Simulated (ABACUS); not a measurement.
## RbBr: band-structure run

RbBr (Fm-3m, 2 atoms in the cell), computed with Kohn-Sham DFT of a periodic cell, PBEsol, SPMS ONCV 1.0 PBE, no spin polarisation (ABACUS 3.10.1).

The structure derives from an entry of the Crystallography Open Database. It belongs to a series of runs on one base structure; here: bands on the converged density.

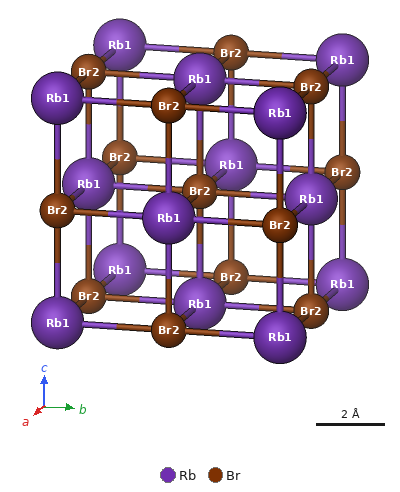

**Figure 1.** The structure as given in the input (ball-and-stick view of the cell 4 times as large as that of the calculation, set on its symmetry axes, seen slightly off an axis; atoms are numbered from 1 in the order of the input). An atom can appear more than once, as a periodic image.

**Key numbers**

```csv
quantity,value
outcome,converged
space group (tolerance 0.01 Å),Fm-3m (225)
electrons treated,16
Fermi energy,3.192 eV
gap on the band path,4.21 eV
hardware,"4 threads of Intel Xeon @ 2.50GHz (Skylake/Cascade Lake), 96 GiB of memory available, shared host"
wall time,18 s (CPU time 65 s)
peak memory,0.44 GiB
```

**Input**
```
INPUT_PARAMETERS
suffix              RbBr
calculation         nscf
basis_type          pw
pseudo_dir          ./
symmetry            -1
dft_functional      pbesol
ecutwfc             60.0
pseudo_rcut         7
nspin               1
nbands              18
ks_solver           dav
smearing_method     fd
smearing_sigma      0.00367493
scf_thr             1e-08
scf_nmax            100
mixing_type         broyden
mixing_beta         0.7
init_chg            file
pw_diag_thr         1e-07
out_band            1
kpar                4
```

**File STRU**
```
ATOMIC_SPECIES
Rb 85.4678 37_Rb_9_2.8_3.3_pbe_n_v1.0.upf
Br 79.9040 35_Br_7_2.1_2.2_pbe_n_v1.0.upf

LATTICE_CONSTANT
9.1585763302

LATTICE_VECTORS
0.0000000000 0.7071067812 0.7071067812
0.7071067812 0.0000000000 0.7071067812
0.7071067812 0.7071067812 0.0000000000

ATOMIC_POSITIONS
Cartesian

Rb
0.0
1
0.0000000000 0.0000000000 0.0000000000 1 1 1

Br
0.0
1
0.7071067812 0.7071067812 0.7071067812 1 1 1
```

**File KPT**
```
K_POINTS
12
Line
0.00000000 0.00000000 0.00000000 10 // G
0.50000000 0.00000000 0.50000000 10 // X
0.50000000 0.25000000 0.75000000 10 // W
0.37500000 0.37500000 0.75000000 10 // K
0.00000000 0.00000000 0.00000000 10 // G
0.50000000 0.50000000 0.50000000 10 // L
0.62500000 0.25000000 0.62500000 10 // U
0.50000000 0.25000000 0.75000000 10 // W
0.50000000 0.50000000 0.50000000 10 // L
0.37500000 0.37500000 0.75000000 1 // K
0.62500000 0.25000000 0.62500000 10 // U
0.50000000 0.00000000 0.50000000 1 // X
```

Launch command:
```bash
OMP_NUM_THREADS=1 mpirun -np 4 abacus > log
```

**The program's output**
```
ABACUS v3.10.1

               Atomic-orbital Based Ab-initio Computation at UStc

 ------------------------------------------------------------------------------------

 READING GENERAL INFORMATION
                           global_out_dir = OUT.RbBr/
                           global_in_card = INPUT
                               pseudo_dir = ./
                              orbital_dir =
                                    DSIZE = 4
                                    GSIZE = 1

 READING UNITCELL INFORMATION
                                    ntype = 2
                  lattice constant (Bohr) = 9.15858
              lattice constant (Angstrom) = 4.84651

 READING ATOM TYPE 1
                               atom label = Rb
                      L=0, number of zeta = 1
                      L=1, number of zeta = 1
                      L=2, number of zeta = 1
             number of atom for this type = 1

 READING ATOM TYPE 2
                               atom label = Br
                      L=0, number of zeta = 1
                      L=1, number of zeta = 1
                      L=2, number of zeta = 1
             number of atom for this type = 1

                        TOTAL ATOM NUMBER = 2
CARTESIAN COORDINATES ( UNIT =       9.158576330200 Bohr ).
    atom                   x                   y                   z     mag                  vx                  vy                  vz
tauc_Rb1            0.0000000000        0.0000000000        0.0000000000  0.0000        0.0000000000        0.0000000000        0.0000000000
tauc_Br1            0.7071067812        0.7071067812        0.7071067812  0.0000        0.0000000000        0.0000000000        0.0000000000

                          Volume (Bohr^3) = 543.211
                             Volume (A^3) = 80.4955

 Lattice vectors: (Cartesian coordinate: in unit of a_0)
                   +0           +0.707107           +0.707107
            +0.707107                  +0           +0.707107
            +0.707107           +0.707107                  +0
 Reciprocal vectors: (Cartesian coordinate: in unit of 2 pi/a_0)
            -0.707107           +0.707107           +0.707107
            +0.707107           -0.707107           +0.707107
            +0.707107           +0.707107           -0.707107
 The esolver type has been set to : ksdft_pw

                PAO radial cut off (Bohr) = 7

 Read in pseudopotential file is 37_Rb_9_2.8_3.3_pbe_n_v1.0.upf
                     pseudopotential type = NC
          exchange-correlation functional = PBE
                 nonlocal core correction = 1
                        valence electrons = 9
                                     lmax = 2
                           number of zeta = 3
                     number of projectors = 6
                           L of projector = 0
                           L of projector = 0
                           L of projector = 1
                           L of projector = 1
                           L of projector = 2
                           L of projector = 2
 XC functional updated to : pbesol
          exchange-correlation functional = PBESOL
                PAO radial cut off (Bohr) = 7

 Read in pseudopotential file is 35_Br_7_2.1_2.2_pbe_n_v1.0.upf
                     pseudopotential type = NC
          exchange-correlation functional = PBE
                 nonlocal core correction = 1
                        valence electrons = 7
                                     lmax = 2
                           number of zeta = 2
                     number of projectors = 6
                           L of projector = 0
                           L of projector = 0
                           L of projector = 1
                           L of projector = 1
                           L of projector = 2
                           L of projector = 2
 XC functional updated to : pbesol
          exchange-correlation functional = PBESOL
     initial pseudo atomic orbital number = 9

 SETUP THE ELECTRONS NUMBER
            electron number of element Rb = 9
      total electron number of element Rb = 9
            electron number of element Br = 7
      total electron number of element Br = 7
            AUTOSET number of electrons:  = 16
                           occupied bands = 8
                                   NBANDS = 18
                                   NLOCAL = 18

%%%%%%%%%%%%%%%%%%%%%%%%%%%%%%%%%%%%%%%%%%%%%%%%%%%%%%%%%%%%%%%%%%%%%%%%%%%%%%%%%%%%%%%%%%%%%%%%%%%%%%%%%%
 Warning: the number of valence electrons in pseudopotential > 1 for Rb: [Kr] 5s1
 Pseudopotentials with additional electrons can yield (more) accurate outcomes, but may be less efficient.
 If you're confident that your chosen pseudopotential is appropriate, you can safely ignore this warning.
%%%%%%%%%%%%%%%%%%%%%%%%%%%%%%%%%%%%%%%%%%%%%%%%%%%%%%%%%%%%%%%%%%%%%%%%%%%%%%%%%%%%%%%%%%%%%%%%%%%%%%%%%%

 SETUP THE PLANE WAVE BASIS
 energy cutoff for charge/potential (unit:Ry) = 240
            fft grid for charge/potential = [ 45, 45, 45 ]
                        fft grid division = [ 1, 1, 1 ]
        big fft grid for charge/potential = [ 45, 45, 45 ]
                                     nbxx = 91125
                                     nrxx = 91125

 SETUP PLANE WAVES FOR CHARGE/POTENTIAL
                    number of plane waves = 34327
                         number of sticks = 1393

 PARALLEL PW FOR CHARGE/POTENTIAL
     PROC   COLUMNS(POT)             PW
        1           1393          34327
 --------------- sum -------------------
        1           1393          34327
                            number of |g| = 342
                                  max |g| = 509.5
                                  min |g| = 0

----------- Double Check Mixing Parameters Begin ------------
mixing_type: broyden
mixing_beta: 0.7
mixing_gg0: 1
mixing_gg0_min: 0.1
mixing_ndim: 8
----------- Double Check Mixing Parameters End ------------

 SETUP K-POINTS
                                    nspin = 1
                                   nkstot = 102
K-POINTS DIRECT COORDINATES
 KPOINTS    DIRECT_X    DIRECT_Y    DIRECT_Z  WEIGHT
       1  0.00000000  0.00000000  0.00000000  1.0000
       2  0.05000000  0.00000000  0.05000000  1.0000
       3  0.10000000  0.00000000  0.10000000  1.0000
       4  0.15000000  0.00000000  0.15000000  1.0000
       5  0.20000000  0.00000000  0.20000000  1.0000
       6  0.25000000  0.00000000  0.25000000  1.0000
       7  0.30000000  0.00000000  0.30000000  1.0000
       8  0.35000000  0.00000000  0.35000000  1.0000
       9  0.40000000  0.00000000  0.40000000  1.0000
      10  0.45000000  0.00000000  0.45000000  1.0000
      11  0.50000000  0.00000000  0.50000000  1.0000
      12  0.50000000  0.02500000  0.52500000  1.0000
      13  0.50000000  0.05000000  0.55000000  1.0000
      14  0.50000000  0.07500000  0.57500000  1.0000
      15  0.50000000  0.10000000  0.60000000  1.0000
      16  0.50000000  0.12500000  0.62500000  1.0000
      17  0.50000000  0.15000000  0.65000000  1.0000
      18  0.50000000  0.17500000  0.67500000  1.0000
      19  0.50000000  0.20000000  0.70000000  1.0000
      20  0.50000000  0.22500000  0.72500000  1.0000
      21  0.50000000  0.25000000  0.75000000  1.0000
      22  0.48750000  0.26250000  0.75000000  1.0000
      23  0.47500000  0.27500000  0.75000000  1.0000
      24  0.46250000  0.28750000  0.75000000  1.0000
      25  0.45000000  0.30000000  0.75000000  1.0000
      26  0.43750000  0.31250000  0.75000000  1.0000
      27  0.42500000  0.32500000  0.75000000  1.0000
      28  0.41250000  0.33750000  0.75000000  1.0000
      29  0.40000000  0.35000000  0.75000000  1.0000
      30  0.38750000  0.36250000  0.75000000  1.0000
[... 72 further k points ...]

           k-point number in this process = 26
       minimum distributed K point number = 25

[... K-POINTS CARTESIAN COORDINATES: 26 rows ...]

[... K-POINTS DIRECT COORDINATES: 26 rows ...]

 SETUP PLANE WAVES FOR WAVE FUNCTIONS
     energy cutoff for wavefunc (unit:Ry) = 60
              fft grid for wave functions = [ 45, 45, 45 ]
                    number of plane waves = 5161
                         number of sticks = 397

 PARALLEL PW FOR WAVE FUNCTIONS
     PROC   COLUMNS(POT)             PW
        1            397           5161
 --------------- sum -------------------
        1            397           5161

 SETUP NONLOCAL PSEUDOPOTENTIALS IN PLANE WAVE BASIS
 Rb non-local projectors:
 projector 1 L=0
 projector 2 L=0
 projector 3 L=1
 projector 4 L=1
 projector 5 L=2
 projector 6 L=2
 Br non-local projectors:
 projector 1 L=0
 projector 2 L=0
 projector 3 L=1
 projector 4 L=1
 projector 5 L=2
 projector 6 L=2
      TOTAL NUMBER OF NONLOCAL PROJECTORS = 36

 Init Non-Local PseudoPotential table :
 Init Non-Local-Pseudopotential done.

                                     npwx = 4280

 Make real space PAO into reciprocal space.
       max mesh points in Pseudopotential = 701
     dq(describe PAO in reciprocal space) = 0.01
                                    max q = 934

 number of pseudo atomic orbitals for Rb is 3
WARNING: norm of atomic wavefunction # 2 of atomic type Rb is 0.999992, renormalized
WARNING: norm of atomic wavefunction # 3 of atomic type Rb is 0.908423, renormalized

 number of pseudo atomic orbitals for Br is 2
WARNING: norm of atomic wavefunction # 1 of atomic type Br is 0.999998, renormalized
WARNING: norm of atomic wavefunction # 2 of atomic type Br is 0.999784, renormalized

 -------------------------------------------
 NONSELF-CONSISTENT
 -------------------------------------------
                                 init_chg = file
 try to read charge from file
 Read in the charge density: OUT.RbBr//RbBr-CHARGE-DENSITY.restart

 PW ALGORITHM --------------- ION=   1  ELEC=   1--------------------------------
 k(1/102) Iter steps (avg)=23 threshold=1e-07
 k(2/102) Iter steps (avg)=21 threshold=1e-07
 k(3/102) Iter steps (avg)=17 threshold=1e-07
 k(4/102) Iter steps (avg)=16 threshold=1e-07
 k(5/102) Iter steps (avg)=15 threshold=1e-07
 k(6/102) Iter steps (avg)=14 threshold=1e-07
 k(7/102) Iter steps (avg)=17 threshold=1e-07
 k(8/102) Iter steps (avg)=20 threshold=1e-07
 k(9/102) Iter steps (avg)=22 threshold=1e-07
 k(10/102) Iter steps (avg)=18 threshold=1e-07
 k(11/102) Iter steps (avg)=16 threshold=1e-07
 k(12/102) Iter steps (avg)=21 threshold=1e-07
 k(13/102) Iter steps (avg)=23 threshold=1e-07
 k(14/102) Iter steps (avg)=21 threshold=1e-07
 k(15/102) Iter steps (avg)=19 threshold=1e-07
 k(16/102) Iter steps (avg)=19 threshold=1e-07
 k(17/102) Iter steps (avg)=19 threshold=1e-07
 k(18/102) Iter steps (avg)=21 threshold=1e-07
 k(19/102) Iter steps (avg)=18 threshold=1e-07
 k(20/102) Iter steps (avg)=15 threshold=1e-07
 k(21/102) Iter steps (avg)=17 threshold=1e-07
 k(22/102) Iter steps (avg)=19 threshold=1e-07
 k(23/102) Iter steps (avg)=19 threshold=1e-07
 k(24/102) Iter steps (avg)=18 threshold=1e-07
 k(25/102) Iter steps (avg)=17 threshold=1e-07
 k(26/102) Iter steps (avg)=19 threshold=1e-07
[... levels at 26 k points of this process ...]

 Density error is 0.00000000000
                          Error Threshold = 1.00000000000e-07
----------------------------------------------------------
     Energy           Rydberg                 eV
----------------------------------------------------------
 E_KohnSham     -86.2333387058       -1173.2647639625
 E_KS(sigma->0) -86.2333387058       -1173.2647639625
 E_Harris       -86.2333387058       -1173.2647639625
 E_band         -7.9538164979        -108.2172252181
 E_one_elec     -20.4075378335       -277.6587966868
 E_Hartree      15.2681726782        207.7341464708
 E_xc           -24.4750683573       -333.0003885982
 E_Ewald        -56.6189051931       -770.3397251483
 E_entropy(-TS) 0.0000000000         0.0000000000
 E_descf        0.0000000000         0.0000000000
 E_exx          0.0000000000         0.0000000000
 E_Fermi        0.2345978480         3.1918674708
----------------------------------------------------------

 charge density convergence is achieved
 final etot is -1173.2647640 eV
 EFERMI = 3.1918674708 eV

 STATE ENERGY(eV) AND OCCUPATIONS    NSPIN == 1
 1/26 kpoint (Cartesian) = 0.0000 0.0000 0.0000 (4279 pws)
       1       -23.1998      0.0196078
       2       -11.0503      0.0196078
       3       -7.31730      0.0196078
       4       -7.31730      0.0196078
       5       -7.31730      0.0196078
       6        1.11924      0.0196078
       7        1.11924      0.0196078
       8        1.11925      0.0196078
       9        5.33306    4.94645e-21
      10        8.30978    6.89934e-47
      11        8.30978    6.89934e-47
      12        8.30978    6.89933e-47
      13        9.19970    1.28531e-54
      14        9.19970    1.28531e-54
      15        11.8969    4.79933e-78
      16        16.9685        0.00000
      17        16.9685        0.00000
      18        16.9685        0.00000

 2/26 kpoint (Cartesian) = 0.0000 0.070711 0.0000 (4280 pws)
       1       -23.1995      0.0196078
       2       -11.0517      0.0196078
       3       -7.31911      0.0196078
       4       -7.31911      0.0196078
       5       -7.31290      0.0196078
       6        1.06162      0.0196078
       7        1.11318      0.0196078
       8        1.11318      0.0196078
       9        5.41849    8.95834e-22
      10        8.23345    3.17543e-46
      11        8.37428    1.89920e-47
      12        8.37428    1.89919e-47
      13        9.21977    8.60384e-55
      14        9.28117    2.52009e-55
      15        12.0318    3.23498e-79
      16        16.4066        0.00000
      17        16.4066        0.00000
      18        16.7811        0.00000

 3/26 kpoint (Cartesian) = 0.0000 0.14142 0.0000 (4272 pws)
       1       -23.1986      0.0196078
       2       -11.0549      0.0196078
       3       -7.32435      0.0196078
       4       -7.32435      0.0196078
       5       -7.30262      0.0196078
       6       0.915768      0.0196078
       7        1.09629      0.0196078
       8        1.09629      0.0196078
       9        5.64816    9.06400e-24
      10        8.03537    1.66829e-44
      11        8.56511    4.17838e-49
      12        8.56511    4.17837e-49
      13        9.27913    2.62480e-55
      14        9.51712    2.24889e-57
      15        12.4047    1.86578e-82
      16        15.7475        0.00000
      17        15.7475        0.00000
      18        15.9379        0.00000

 4/26 kpoint (Cartesian) = 0.0000 0.21213 0.0000 (4260 pws)
       1       -23.1972      0.0196078
       2       -11.0576      0.0196078
       3       -7.33254      0.0196078
       4       -7.33254      0.0196078
       5       -7.29414      0.0196078
       6       0.740142      0.0196078
       7        1.07198      0.0196078
       8        1.07198      0.0196078
       9        5.96661    1.55343e-26
      10        7.77567    3.00648e-42
      11        8.87464    8.56057e-52
      12        8.87464    8.56055e-52
      13        9.37513    3.84826e-56
      14        9.87580    1.72381e-60
      15        12.9530    3.22370e-87
      16        14.9543        0.00000
      17        15.1095        0.00000
      18        15.1095        0.00000

 5/26 kpoint (Cartesian) = 0.0000 0.28284 0.0000 (4252 pws)
       1       -23.1954      0.0196078
       2       -11.0572      0.0196078
       3       -7.34290      0.0196078
       4       -7.34290      0.0196078
       5       -7.29672      0.0196078
       6       0.588958      0.0196078
       7        1.04458      0.0196078
       8        1.04458      0.0196078
       9        6.32705    1.14960e-29
      10        7.50295    7.02862e-40
      11        9.29091    2.07418e-55
      12        9.29091    2.07418e-55
      13        9.50296    2.98507e-57
      14        10.2863    4.68351e-64
      15        13.6225        0.00000
      16        13.9667        0.00000
      17        14.5213        0.00000
      18        14.5213        0.00000

 6/26 kpoint (Cartesian) = 0.0000 0.35355 0.0000 (4256 pws)
       1       -23.1934      0.0196078
       2       -11.0518      0.0196078
       3       -7.35443      0.0196078
       4       -7.35443      0.0196078
       5       -7.31699      0.0196078
       6       0.495406      0.0196078
       7        1.01811      0.0196078
       8        1.01811      0.0196078
       9        6.70373    6.14907e-33
      10        7.24688    1.17775e-37
      11        9.65506    1.42498e-58
      12        9.79758    8.24040e-60
      13        9.79758    8.24039e-60
      14        10.6260    5.25170e-67
      15        13.0453    5.08914e-88
      16        14.0051        0.00000
      17        14.0051        0.00000
      18        14.3711        0.00000

[... levels at 20 further k points ...]

 --------------------------------------------
 !FINAL_ETOT_IS -1173.264763962515 eV
 --------------------------------------------

 Output bands in file: OUT.RbBr/BANDS_1.dat
```

**Standard output**
```
ABACUS v3.10.1

               Atomic-orbital Based Ab-initio Computation at UStc

96

 dft_functional readin is: pbesol
 dft_functional in pseudopot file is: PBE
 Please make sure this is what you need
 dft_functional readin is: pbesol
 dft_functional in pseudopot file is: PBE
 Please make sure this is what you need

%%%%%%%%%%%%%%%%%%%%%%%%%%%%%%%%%%%%%%%%%%%%%%%%%%%%%%%%%%%%%%%%%%%%%%%%%%%%%%%%%%%%%%%%%%%%%%%%%%%%%%%%%
 Warning: the number of valence electrons in pseudopotential > 1 for Rb: [Kr] 5s1
 Pseudopotentials with additional electrons can yield (more) accurate outcomes, but may be less efficient.
 If you're confident that your chosen pseudopotential is appropriate, you can safely ignore this warning.
%%%%%%%%%%%%%%%%%%%%%%%%%%%%%%%%%%%%%%%%%%%%%%%%%%%%%%%%%%%%%%%%%%%%%%%%%%%%%%%%%%%%%%%%%%%%%%%%%%%%%%%%%

 UNIFORM GRID DIM        : 45 * 45 * 45
 UNIFORM GRID DIM(BIG)   : 45 * 45 * 45
 ---------------------------------------------------------
 ---------------------------------------------------------
 SPIN    KPOINTS         PROCESSORS  THREADS
 1       102             4           4
 ---------------------------------------------------------
 Use plane wave basis
 ---------------------------------------------------------
 ELEMENT NATOM       XC
 Rb      1
 Br      1
 ---------------------------------------------------------
 Initial plane wave basis and FFT box
 ---------------------------------------------------------
 -------------------------------------------
 NONSELF-CONSISTENT :
 -------------------------------------------
 START CHARGE      : file
 ITER       ETOT/eV          EDIFF/eV         DRHO     TIME/s
 DA1     -1.17326476e+03   0.00000000e+00   0.0000e+00  16.93
```
